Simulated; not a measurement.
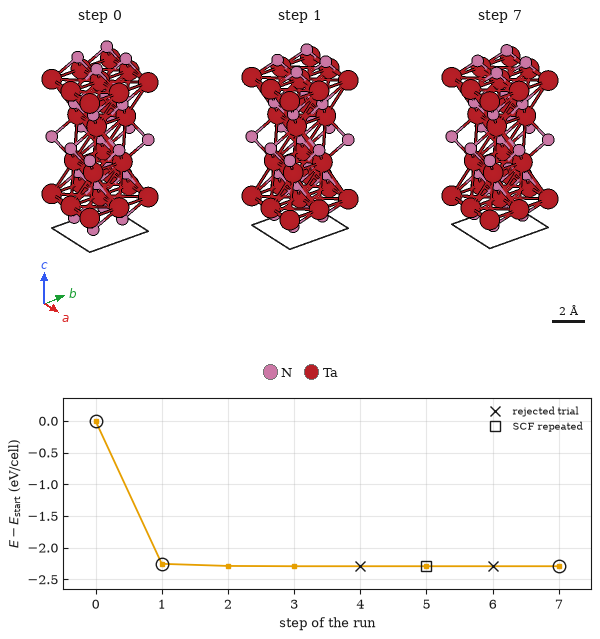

Frames of a relaxation of a slab of composition Ta4N5 (cut from the Fm-3m phase), marked on the history of the run. The picture is a ball-and-stick view of the 2 × 2 repeat of the cell, outlined in the plane, without the vacuum, seen slightly off an axis.

Case: (1 1 1) slab, atoms relaxed. The slab is the (1 1 1) face of TaN.

These are results of DFT r2SCAN, scalar-relativistic, plane waves, PAW, not measurements.

Input file:
```yaml
crystal:
  lattice:
    - [3.1088180371, 0.0, 0.0]
    - [-1.5544090186, 2.6923153959, 0.0]
    - [0.0, 0.0, 25.1533571921]
  atoms:
    - { symbol: "N", position: [0.6666666667, 0.3333333333, 0.2981709337] }
    - { symbol: Ta, position: [0.0, 0.0, 0.3486282003] }
    - { symbol: "N", position: [0.3333333333, 0.6666666667, 0.3990854669] }
    - { symbol: Ta, position: [0.6666666667, 0.3333333333, 0.4495427334] }
    - { symbol: "N", position: [0.0, 0.0, 0.5] }
    - { symbol: Ta, position: [0.3333333333, 0.6666666667, 0.5504572666] }
    - { symbol: "N", position: [0.6666666667, 0.3333333333, 0.6009145331] }
    - { symbol: Ta, position: [0.0, 0.0, 0.6513717997] }
    - { symbol: "N", position: [0.3333333333, 0.6666666667, 0.7018290663] }
basis:
  ecutwfc: 500
kpoints:
  mp_grid: { grid: [12, 12, 1] }
hamiltonian:
  xc: r2scan
scf:
  occupations: { method: gaussian, width: 0.1 }
output:
  forces: true
  eigenvalues: true
  write_density: true
  write_potential: true
  elf: true
  volumetric_format: npy
relax:
  adjacent_minimum: "off"
  f_tol: 0.02
  max_steps: 60
efield:
  axis: 3
  dipole_correction: true
  ramp_width: 0.04
```

Run as
```bash
dft run input.yaml --threads 1 --pin off --max-ram 2560MiB --backend cpu --events-out ev --progress --plain --runs-dir out
```

Question: Describe the path.

Answer: The largest moves relative to the layer's centre, 0.25 Å, are those of N1 and N9. N1 goes along the normal (+c). Largest moves by element: N 0.25 Å, Ta 0.13 Å. The cell doesn't change. Among the contacts that change: N1–Ta2 2.198 → 2.005 Å, Ta2–Ta4 3.109 → 3.190 Å, Ta4–Ta6 3.109 → 3.153 Å, N7–Ta8 2.198 → 2.243 Å. Among the angles between lasting bonds that change: Ta8–N9–Ta8 90.0° → 101.6°, Ta2–N3–Ta2 90.0° → 87.8°. After 4 accepted moves (7 points after the start) the energy has fallen by 2.291 eV per cell of the calculation. Largest force component: 5.9 eV/Å at the start, 0.012 eV/Å at the end. The line search rejected the trial steps at points 4, 6 of the run, counted from 0. 1 step only repeated the SCF at the same geometry. The run took 7.5 min on 1 thread of Intel(R) Xeon(R) Platinum 8175M CPU @ 2.50GHz (Skylake/Cascade Lake), on a shared host, peak memory 1 GiB. From step 0 to 1: N atoms move most (0.19 Å), energy −2.254 eV per cell of the calculation. From step 1 to 7: N atoms move most (0.05 Å), energy −37.9 meV per cell of the calculation.

Limits of the set-up: the cell has an odd number of electrons but was run without spin polarisation.
